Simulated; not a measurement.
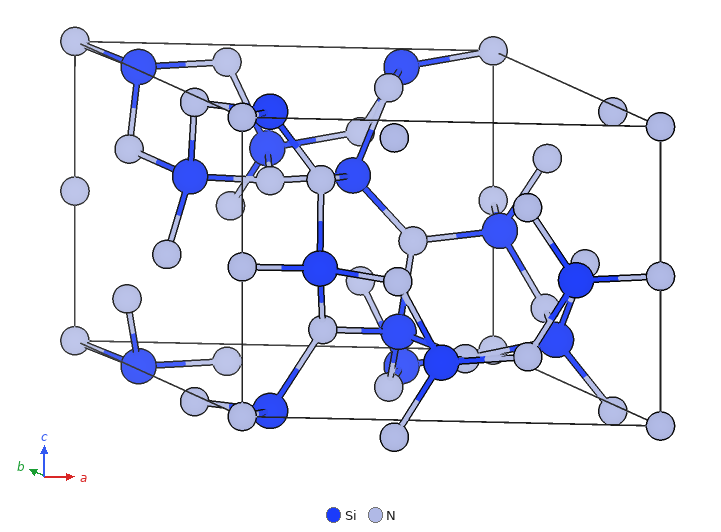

A ball-and-stick picture of a crystal structure, seen slightly off an axis. Lines trace the edges of the conventional unit cell.

Lattice: a = 7.77 Å, b = 7.77 Å, c = 5.63 Å, α = 90.00°, β = 90.00°, γ = 120.00°.

The composition is Si₃N₄.

Describe the environment of the N atoms.

Three Si in a distorted trigonal planar arrangement at about 1.7 to 1.8 Å.

Describe the environment of the Si atoms.

Each Si has four N in a distorted tetrahedral arrangement at about 1.7 to 1.8 Å.

Is the bonded network molecular, chain-like, layered or three-dimensional?

The bonds build a three-dimensional framework.

The structure comes from a structure as deposited in the Crystallography Open Database. Earlier steps of the study may have refined or changed the cell and positions. A calculation with the program used it as input.

At this level of theory the cell isn't at rest (compressed, at 5 GPa and force components up to 2.2 eV/Å), so its distances can differ from those at equilibrium, the more so the softer the solid.

Time and hardware: the run behind this (28 atoms in its input) needed 70 s on one thread of Arm Neoverse V1. The command was `dft run input.yaml --threads 1 --pin off --max-ram 2560MiB --backend cpu --events-out ev --progress --plain --runs-dir out`. The host was shared, so the time is rough. The program was a development build.
